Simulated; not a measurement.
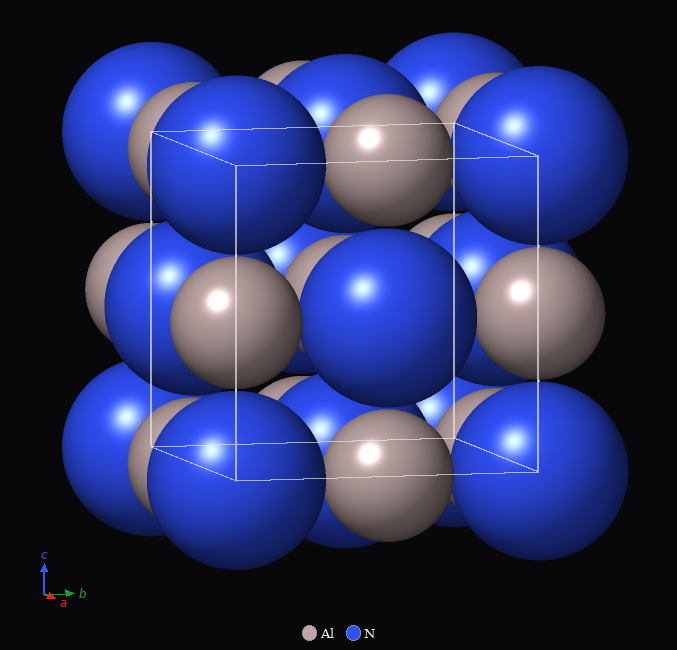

This space-filling model is shown slightly off an axis. The outline marks the drawn cell (a repeat of the simulation cell).

AlN, a = 4.07 Å, b = 4.07 Å, c = 4.11 Å, α = 90.00°, β = 90.00°, γ = 90.00°.

Computational set-up: unnamed code, DFT PBEsol, scalar-relativistic, plane waves, PAW, wavefunction cutoff 420 eV, k-points about 0.27 Å⁻¹ apart, Gaussian smearing of 0.05 eV, no spin polarisation.

**What is the electronic character?**

An insulator at this level, with a gap of 4.21 eV on the k-mesh (the true edges may lie between mesh points, so the gap can be somewhat smaller).

**What pressure does the cell stand under at this volume?**

The computed pressure is -6.8 GPa (stretched: it would shrink). The stress isn't hydrostatic: its largest component is 8.4 GPa in size.

It derives from a structure listed in the Materials Project. The cell was then strained or its atoms displaced on purpose. A calculation with the program used it as input.

At this level of theory the cell isn't at rest (stretched, at -7 GPa), so its distances can differ from those at equilibrium, the more so the softer the solid.

Timing: the PBEsol single point behind this (2 atoms in its input) needed 1.2 s of wall time on one thread of Intel Xeon Platinum 8259CL (Skylake/Cascade Lake), with a peak memory of 0.34 GiB. The host was shared with other jobs. The program was a development build.
